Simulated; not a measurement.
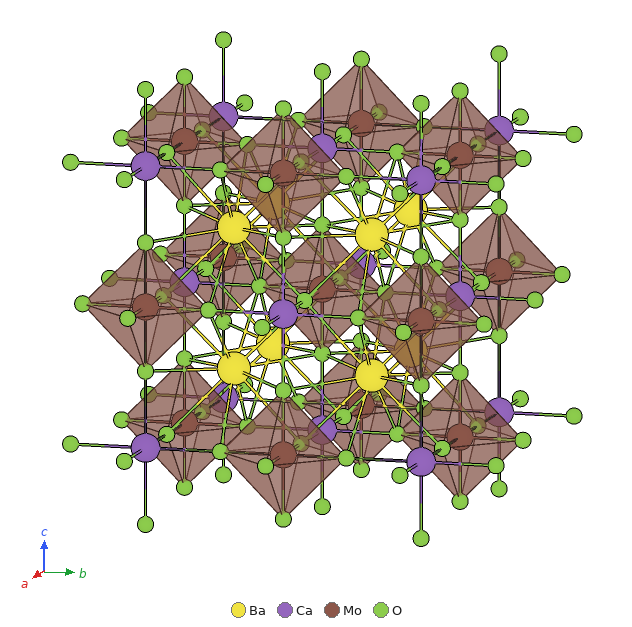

Polyhedral representation of a periodic structure, projected slightly off an axis. The wireframe shows the conventional unit cell. Some atoms of the next cells are drawn as well. Cell: a = 8.46 Å, b = 8.46 Å, c = 8.46 Å, α = 90.00°, β = 90.00°, γ = 90.00°.

The structure is a structure as deposited in the Crystallography Open Database, scaled to 102.9 % of the listed volume; no relaxation was done. It went into a calculation with the program.

Characterise what is shown.

Answer. The solid is Ba2CaMoO6. It belongs to space group Fm-3m (No. 225) and has a face-centred cubic lattice. Its structure type: double perovskite (elpasolite, K₂NaAlF₆ type). In the cell are 8 Ba, 4 Ca, 4 Mo, 24 O, which makes 4 formula units. The polyhedra are MoO6 octahedra; they share no atoms with one another. Each Ba atom is coordinated by twelve O in a distorted cuboctahedral arrangement at about 3.0 Å. Around each Ca lie six O in an octahedral arrangement at about 2.3 Å. About every Mo there are six O in an octahedral arrangement at about 1.9 Å. The coordination shell of O holds four Ba, one Ca and one Mo in a distorted octahedral arrangement (about 3.0 Å to Ba, 2.3 Å to Ca, 1.9 Å to Mo).

The numbers come from DFT, PAW plane waves, r2SCAN, using an energy cutoff of 500 eV, k-points about 0.26 Å⁻¹ apart, Methfessel-Paxton smearing of 0.16 eV, no spin polarisation.

Is the electronic structure metallic or gapped?

Answer. A semiconductor at this level, with a gap of 2.48 eV on the k-mesh.

What charge does Bader's analysis assign to each element?

Answer. Ba +1.61 e; Ca +1.57 e; Mo +2.87 e; O -1.28 e.

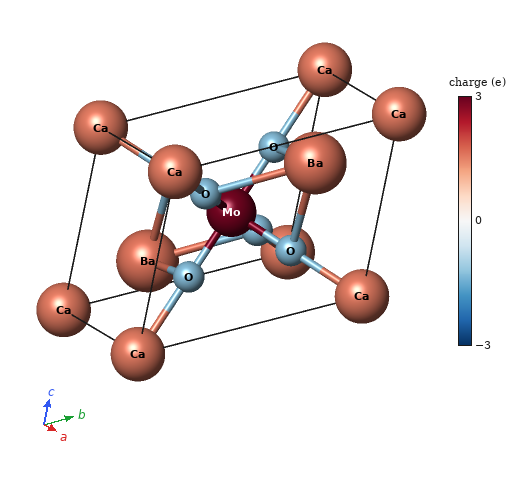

The atoms coloured by those charges. The run's cell of 10 atoms is drawn, so axes and origin can differ from the first picture.

Is the structure relaxed at this level of theory?

Answer. No. The largest force is 0.09 eV/Å, on O. The pressure is -3.0 GPa, so the cell would contract.

Timing: the run behind this (10 atoms in its input) took 86 s on one thread (processor not recorded). The program was a development build.
